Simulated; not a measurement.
System: Zr16O31F (cell with a defect).

```
CELL_PARAMETERS angstrom
5.32379 -5.09810 -5.12797
-5.32379 -5.09810 5.12797
-5.32379 5.09810 -5.12797
ATOMIC_POSITIONS crystal
Zr 0.24004 0.11187 0.10600
Zr 0.75666 0.11593 0.60542
Zr 0.75737 0.61633 0.11011
Zr 0.25769 0.61735 0.61015
Zr 0.49131 0.10301 0.84495
Zr 0.98870 0.10219 0.35952
Zr 0.99558 0.60210 0.86476
Zr 0.49352 0.59867 0.36203
Zr 0.73849 0.88241 0.89176
Zr 0.23937 0.87841 0.38672
Zr 0.24196 0.37971 0.89034
Zr 0.75443 0.39744 0.40638
Zr 0.50328 0.88624 0.13857
Zr 0.00907 0.90056 0.63925
Zr 0.00944 0.39835 0.14112
Zr 0.51047 0.40268 0.64237
F 0.51945 0.16219 0.13570
O 0.01703 0.15495 0.63288
O 0.01566 0.65120 0.13369
O 0.51622 0.65329 0.63630
O 0.23572 0.85844 0.01865
O 0.73029 0.85006 0.51353
O 0.73033 0.34819 0.01742
O 0.23036 0.34987 0.51573
O 0.66183 0.03261 0.75938
O 0.15441 0.02837 0.26007
O 0.17427 0.54166 0.77467
O 0.67000 0.53462 0.27107
O 0.48514 0.87924 0.89039
O 0.97968 0.86765 0.38431
O 0.98254 0.36666 0.88546
O 0.47929 0.36131 0.38272
O 0.47876 0.96412 0.37658
O 0.97654 0.96667 0.87719
O 0.98364 0.46481 0.38191
O 0.48161 0.46072 0.88024
O 0.72730 0.84344 0.11228
O 0.23010 0.84441 0.60888
O 0.23133 0.34628 0.11369
O 0.73473 0.35097 0.61981
O 0.91606 0.14866 0.12871
O 0.41204 0.14721 0.62228
O 0.41994 0.64550 0.13272
O 0.92345 0.65314 0.63649
O 0.75993 0.13230 0.35671
O 0.26862 0.12993 0.86483
O 0.26847 0.63178 0.36226
O 0.76989 0.63649 0.86597
```

Spin-polarised.

These are results of DFT PBE, scalar-relativistic, plane waves, PAW, not measurements.

Question: What will maps of the valence pseudo-density and electron localisation function show?

Answer: Zr–O (2.00 Å): the density is about 0.87 e/Å³ at the midpoint; the ELF peaks at about 0.85 in the valence shell of O, 0.6 Å from its nucleus, and drops to about 0.25 between the two atoms; no localised pair shows between them.
Zr–O (2.05 Å): ρ is about 0.77 e/Å³ halfway; the ELF peaks at about 0.85 in the valence shell of O, 0.6 Å from its nucleus, and drops to about 0.25 between the two atoms: no localised pair shows between them.
Zr–O (2.12 Å): the density is about 0.65 e/Å³ at the midpoint; the ELF peaks at about 0.85 in the valence shell of O, 0.6 Å from its nucleus, and drops to about 0.20 between the two atoms: no shared electron pair shows on this line.
Zr–O (2.15 Å): the density is about 0.6 e/Å³ at the midpoint; the ELF peaks at about 0.85 in the valence shell of O, 0.6 Å from its nucleus, and drops to about 0.20 between the two atoms: no localised pair shows between them.

Question: Metal or insulator at this level of theory?

Answer: It has no gap at the Fermi level in this calculation.

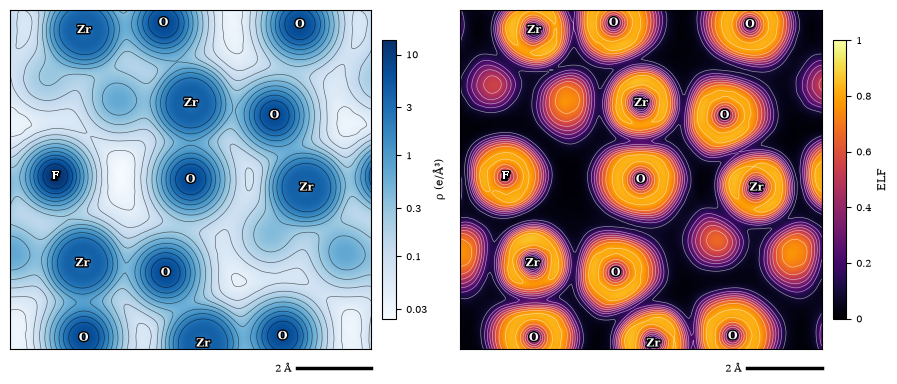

Computed valence pseudo-density and electron localisation function on the (001) plane of the calculation cell, in this order. Atoms just off the plane (O, 0.8 Å away) can leave unmarked features too.

The PBE relaxation behind this (48 atoms in its input) took 7.2 min of wall time on 4 threads of Intel Xeon Platinum 8259CL (Skylake/Cascade Lake), with a peak memory of 3.1 GiB. The command was `dft run input.yaml --threads 4 --pin off --max-ram 10240MiB --backend cpu --events-out ev --progress --plain --runs-dir out`. The host was shared, so the time is rough. The program was a development build.
